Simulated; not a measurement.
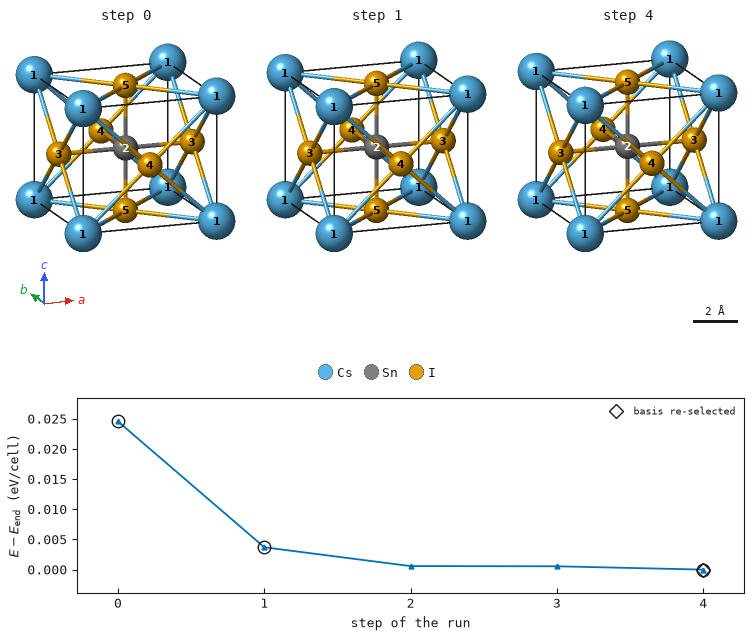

Frames of a relaxation of crystalline CsSnI3 (set up in P4/mmm), marked on the history of the run. The picture is a ball-and-stick view of the cell of the calculation, seen slightly off an axis.

Case: biaxial strain in the a-b plane of +6.0 %; c and atoms relaxed.

All numbers below come from DFT PBEsol, scalar-relativistic, plane waves, PAW.

Input
```yaml
crystal:
  lattice:
    - [6.5021156666, 0.0, 0.0]
    - [0.0, 6.5021156666, 0.0]
    - [0.0, 0.0, 5.9132448137]
  atoms:
    - { symbol: Cs, position: [0.0, 0.0, 0.0] }
    - { symbol: Sn, position: [0.5, 0.5, 0.5] }
    - { symbol: I, position: [0.0, 0.5, 0.5] }
    - { symbol: I, position: [0.5, 0.0, 0.5] }
    - { symbol: I, position: [0.5, 0.5, 0.0] }
basis:
  ecutwfc: 420
kpoints:
  mp_grid: { grid: [6, 6, 6] }
hamiltonian:
  xc: pbesol
scf:
  occupations: { method: gaussian, width: 0.01 }
output:
  forces: true
  stress: true
  eigenvalues: true
  write_density: true
  write_potential: true
  elf: true
  volumetric_format: npy
relax:
  adjacent_minimum: "off"
  f_tol: 0.008
  max_steps: 40
  cell: { stress_tol: 0.015, fix: [a, b, gamma] }
```

Run as
```bash
dft run input.yaml --threads 1 --pin off --max-ram 2560MiB --backend cpu --events-out ev --progress --plain --runs-dir out
```

### Describe the path.

No atom moves by more than 0.005 Å relative to the cell. Cell: a = b unchanged at 6.502 Å, c 5.913 → 6.065 Å (+2.6 %). Volume +2.6 %. Near-neighbour distances that change, for instance: Sn2–I5 2.957 → 3.033 Å, Cs1–I3 4.394 → 4.446 Å. The space group stays P4/mmm (No. 123). The energy falls by 24.6 meV per cell of the calculation in 3 accepted moves (4 points after the start). All forces vanish by symmetry, so only the cell relaxes. The pressure goes from −0.85 to −1.32 GPa. The SCF was repeated once at an unchanged geometry on a basis and grid sized afresh for the cell, which shifted the energy by 0.6 meV per cell of the calculation at most. Energy changes below include the shifts from bases selected anew. From step 0 to 1: volume +1.6 %, energy −20.9 meV per cell of the calculation. From step 1 to 4: volume +1.0 %, energy −3.7 meV per cell of the calculation.

```tsv
step	E − E(0), meV/atom	pressure, GPa	volume, Å³/atom	note
0	0.00	-0.85	49.999	
1	-4.17	-1.16	50.797	
2	-4.80	-1.30	51.224	
3	-4.80	-1.32	51.286	
4	-4.91	-1.32	51.286	same geometry, new basis
```

The PBEsol cell relaxation behind this (5 atoms in its input) took 2.2 min (wall time) on one thread of Arm Neoverse V2, with a peak memory of 0.69 GiB. The host was shared, so the time is rough. The program was a development build.
